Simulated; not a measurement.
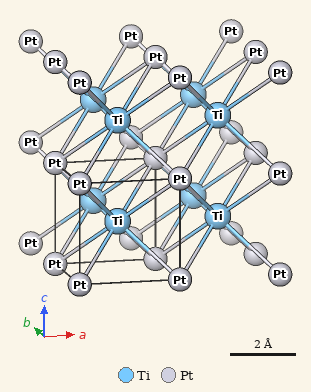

Solid TiPt (a generated structure, set up in Pm-3m) (coarse preliminary run), before the relaxation. The picture is a ball-and-stick view of the cell of the calculation, repeated 2 × 2 × 2 with one cell outlined, seen slightly off an axis.

Case: Sc → Ti on all its sites, cell and atoms relaxed.

Computed with DFT r2SCAN, scalar-relativistic, plane waves, PAW.

The input:
```yaml
crystal:
  lattice:
    - [3.2103706267, 0.0, 0.0]
    - [0.0, 3.2103706267, 0.0]
    - [0.0, 0.0, 3.2103706267]
  atoms:
    - { symbol: Ti, position: [0.5, 0.5, 0.5] }
    - { symbol: Pt, position: [0.0, 0.0, 0.0] }
basis:
  ecutwfc: 500
kpoints:
  mp_grid: { grid: [6, 6, 6] }
hamiltonian:
  xc: r2scan
scf:
  occupations: { method: gaussian, width: 0.1 }
output:
  forces: true
  stress: true
  eigenvalues: true
relax:
  adjacent_minimum: "off"
  f_tol: 0.05
  max_steps: 60
  cell: { stress_tol: 0.5 }
```

### What does the optimiser find from here?

After 2 accepted moves (4 points after the start) the energy has fallen by 23.1 meV per atom. All forces vanish by symmetry, so only the cell relaxes. Pressure: −8.83 GPa at the start and −0.04 GPa at the end. The line search rejected the trial step at point 1 of the run. The SCF was repeated once at an unchanged geometry on a basis and grid sized afresh for the cell, which shifted the energy by 0.4 meV per atom at most. No atom moves by more than 0.005 Å relative to the cell. The volume changes by −4.8 %, with a = b = c 3.210 → 3.158 Å (−1.6 %). Among the contacts that change: Ti1–Ti1 3.210 → 3.158 Å, Ti1–Pt2 2.780 → 2.735 Å. The space group stays Pm-3m (No. 221). The run took of the order of 12 core-seconds on a shared host.

After the run, drawn alike:

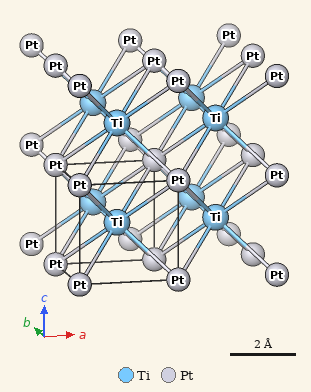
